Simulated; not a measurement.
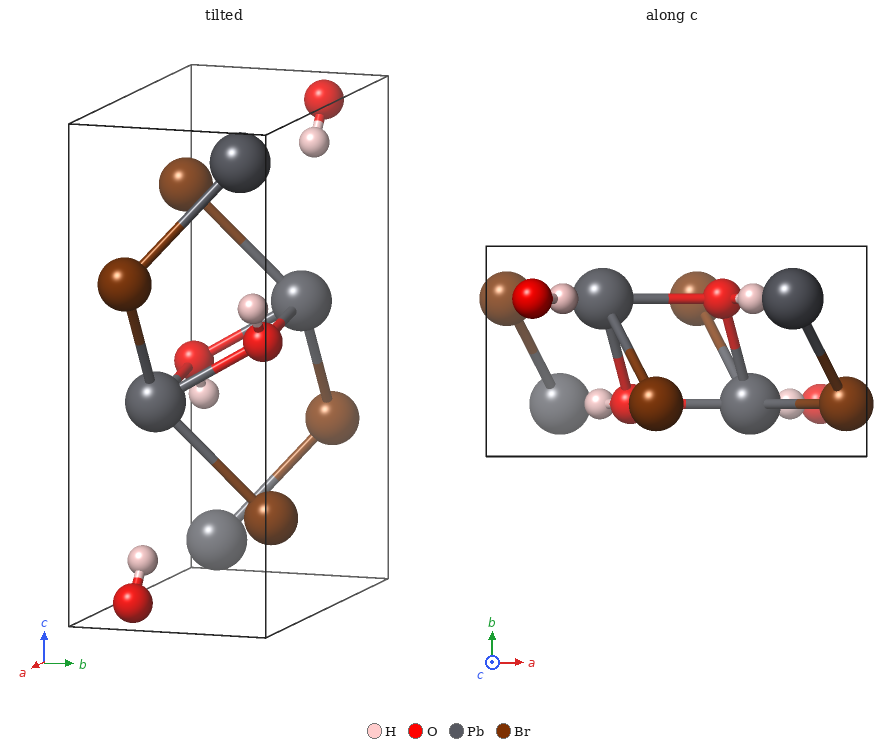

Ball-and-stick representation of a periodic structure, projected slightly off an axis and along the c axis. The lines enclose the conventional unit cell; boundary atoms appear with their images. Cell: a = 7.40 Å, b = 4.09 Å, c = 10.03 Å, α = 90.00°, β = 90.00°, γ = 90.00°.

About the cell: it is a structure as deposited in the Crystallography Open Database, scaled to 100.3 % of the listed volume, and it is unrelaxed. It was run through an electronic-structure code as a DFT input.

> State composition, symmetry and coordination.

Chemical formula HPbBrO. The lattice is primitive orthorhombic and the space group Pnma (No. 62). The cell comprises 4 formula units: 4 H, 4 Pb, 4 Br, 4 O. Counting contacts within bonding distance, the coordination numbers are H 1, Pb 6, Br 3 and O 4.

Computed with an electronic-structure code, DFT, PAW plane waves, PBE. Settings: E_cut = 420 eV, the zone sampled with 4×6×3 points, Fermi-Dirac smearing of 0.036 eV, no spin polarisation.

> What is the band gap, if any?

An insulator at this level, with a gap of 3.15 eV on the k-mesh.

> State the Bader charges by element.

H +0.56 e; Pb +1.30 e; Br -0.66 e; O -1.19 e.

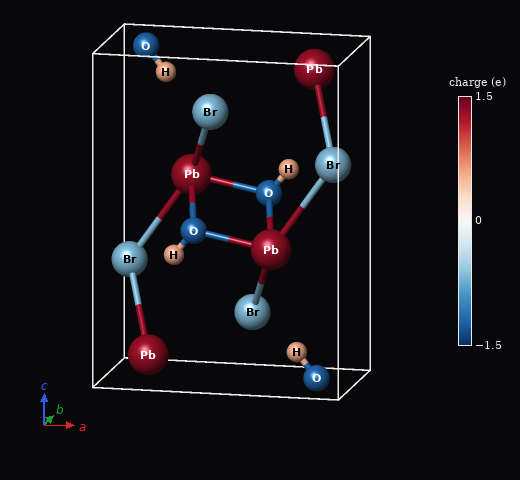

The atoms coloured by those charges. The run's cell of 16 atoms is drawn.

> Are forces and stress small enough to call this relaxed?

No. The largest force is 0.67 eV/Å, on H. The pressure is 2.8 GPa, so the cell would expand.

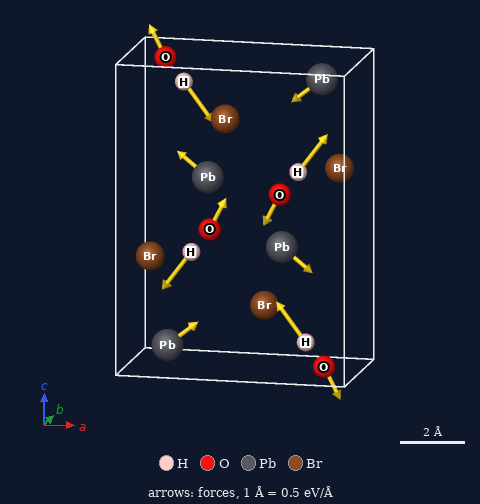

The forces as arrows. The run's cell of 16 atoms is drawn.

The run behind this (16 atoms in its input) needed 3.1 min of wall time on one thread (processor not recorded). The program was a development build.
